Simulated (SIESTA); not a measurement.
## Energy of MgO along an even scaling of the cell

System: MgO (2 atoms in the cell).
Method: Kohn-Sham DFT of a periodic cell, PBEsol, PseudoDojo 0.4 standard, converted to PSML, no spin polarisation (SIESTA 5.4.2).

The 7 runs differ only in the geometry, by an even scaling of the cell at fixed fractional positions. The structure derives from a Materials Project entry.

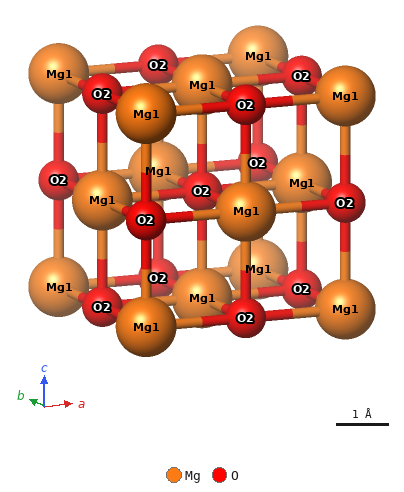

Figure 1. The structure of run 4 (ball-and-stick view of the cell 4 times as large as that of the calculation, set on its symmetry axes, seen slightly off an axis; atoms are numbered from 1 in the order of the input). An atom can appear more than once, as a periodic image.

### Input of run 4
```
SystemName                      MgO
SystemLabel                     MgO
NumberOfSpecies                 2
NumberOfAtoms                   2
%block ChemicalSpeciesLabel
  1  12 Mg
  2   8 O
%endblock ChemicalSpeciesLabel

LatticeConstant                 1.0 Ang
%block LatticeVectors
     0.0000000000     2.0970013927     2.0970013927
     2.0970013927     0.0000000000     2.0970013927
     2.0970013927     2.0970013927     0.0000000000
%endblock LatticeVectors
AtomicCoordinatesFormat         Fractional
%block AtomicCoordinatesAndAtomicSpecies
     0.0000000000     0.0000000000     0.0000000000  1  Mg
     0.5000000000     0.5000000000     0.5000000000  2  O
%endblock AtomicCoordinatesAndAtomicSpecies

%block kgrid.MonkhorstPack
   11   0   0  0.0
    0  11   0  0.0
    0   0  11  0.0
%endblock kgrid.MonkhorstPack
XC.Functional                   GGA
XC.Authors                      PBEsol
PAO.BasisSize                   DZP
PAO.EnergyShift                 0.003 Ry
Mesh.Cutoff                     800 Ry
OccupationFunction              FD
ElectronicTemperature           0.05 eV
MaxSCFIterations                120
SCF.MustConverge                false
SCF.Mixer.Method                Pulay
SCF.Mixer.Weight                0.25
SCF.Mixer.History               8
SCF.DM.Tolerance                5.0e-05
SCF.H.Tolerance                 1.0e-03 eV
WriteForces                     true
Charge.Mulliken                 end
%block PAO.Basis
  Mg 4
  n=2 0 2
    2.604 0.000
  n=3 0 2
    8.229 0.000
  n=2 1 2
    2.943 0.000
  n=3 1 1
    8.229
%endblock PAO.Basis
```

Command:
```bash
siesta MgO.fdf > MgO.out 2>&1
```

Run 6 differs from it as follows:
```diff
-     0.0000000000     2.0970013927     2.0970013927
-     2.0970013927     0.0000000000     2.0970013927
-     2.0970013927     2.0970013927     0.0000000000
+     0.0000000000     2.1245966808     2.1245966808
+     2.1245966808     0.0000000000     2.1245966808
+     2.1245966808     2.1245966808     0.0000000000
```

### Results, with one run withheld

```tsv
run	volume per atom (Å³)	free energy per atom, from the lowest run given (meV)	pressure (GPa)	gap on the mesh (eV)
1	8.668	44.28	17.90	5.31
2	8.853	26.32	13.39	5.09
3	9.037	13.30	9.38	4.88
4	9.221	4.60	5.74	4.68
5	9.406	0.00	2.37	4.48
6	9.590	?	?	?
7	9.775	1.38	−3.28	4.12
```

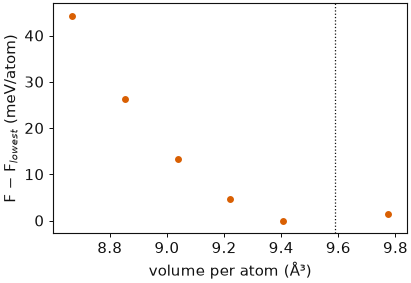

Figure 2. Free energy per atom of the runs given; the dotted line marks run 6.

What should run 6 give?

A cubic polynomial in V^(−2/3) (the Birch–Murnaghan form), fitted to the 6 runs given, misses them by at most 0.04 meV per atom. With x = V^(−2/3) − 0.22862 Å⁻², it reads F = 7.5645 + 2674.3 x + 2.0608e+05 x² − 1.2357e+05 x³ (meV per atom). At run 6 it gives −1.00 meV per atom, and the run itself gives −0.95. The slope of the fit gives a pressure −dF/dV of −0.65 GPa there, and the run prints −0.69 GPa. The fit has its minimum at 9.549 Å³ per atom, where V d²F/dV² gives 153 GPa: the bulk modulus at this level, since symmetry fixes the shape and the positions. The gap on the mesh goes, without turning, from 5.31 eV in run 1 to 4.12 eV in run 7; run 6 has 4.30 eV. These are gaps of this functional on this mesh, which can miss the band edges; they aren't the measured gap.

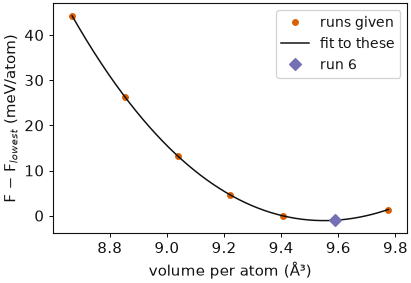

Figure 3. The fit and the withheld run.

### Some lines of the output (run 6)
```
[...]
outcell: Cell volume (Ang**3)        :     19.1805
stepf: Fermi-Dirac step function
siesta: Etot    =     -2063.101256
siesta: FreeEng =     -2063.101256
        iscf     Eharris(eV)        E_KS(eV)     FreeEng(eV)     dDmax    Ef(eV) dHmax(eV)
siesta: E_KS(eV) =            -2065.1173
siesta: E_KS - E_eggbox =     -2065.1173
siesta: Etot    =     -2065.117263
siesta: FreeEng =     -2065.117263
siesta:         Fermi =      -5.949244
siesta: Cell volume =         19.180481 Ang**3
    Orbital volume contribution        =           1.323150 eV
```

Notes: Points of doubt noted for this run: mulliken charges of long orbitals. With a small basis of atomic orbitals these values can differ much from converged plane-wave results.

Run times: 7 timed runs behind this (PBEsol single point; inputs of 2 atoms) took 27 to 32 s of wall time each (median 30 s), on one thread of Arm Neoverse V2. The hosts were shared with other jobs, which can slow a run.
